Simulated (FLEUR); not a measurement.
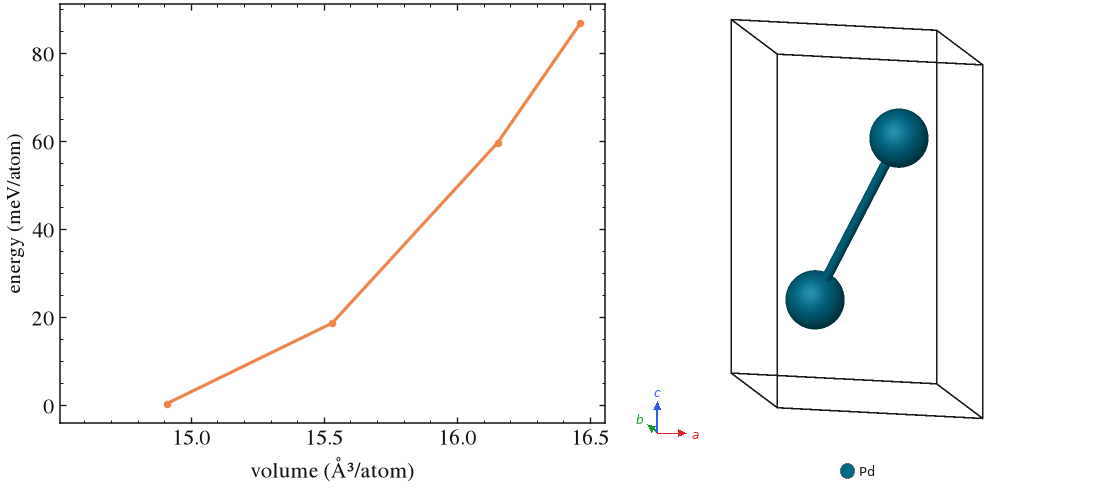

Plotted: energy against volume for Pd, space group P6_3/mmc (No. 194). The conventional cell is drawn beside the plot.

Cell as given: a = 2.784 Å, b = 2.784 Å, c = 4.629 Å, α = 90.00°, β = 90.00°, γ = 120.00°; 2 atoms.

Computed with FLEUR MaX-R8.1 (later development tree): all-electron LAPW DFT, no spin polarisation; energies at scaled volumes of the given cell, shape and fractions fixed, counted from the fit's minimum, third-order Birch-Murnaghan fit. Level: SCAN.

```json
{"setting": "k mesh", "value": "11×11×6"}
{"setting": "occupations", "value": "Fermi–Dirac"}
{"setting": "smearing width", "value": "0.05 eV"}
{"setting": "potentials", "value": "all electron"}
{"setting": "program settings", "value": "basis FLAPW, kmax 4.15 1/bohr"}
```

The point at volume 14.60 Å³/atom is left out of the plot. What does the calculation give there?

| volume (Å³/atom) | energy (meV/atom) |
| --- | --- |
| 14.60 | 1.84 |

Caveats: the atomic fractions, and in a volume scan the shape, are frozen while scaling, which makes layered, chain and framework solids too stiff.
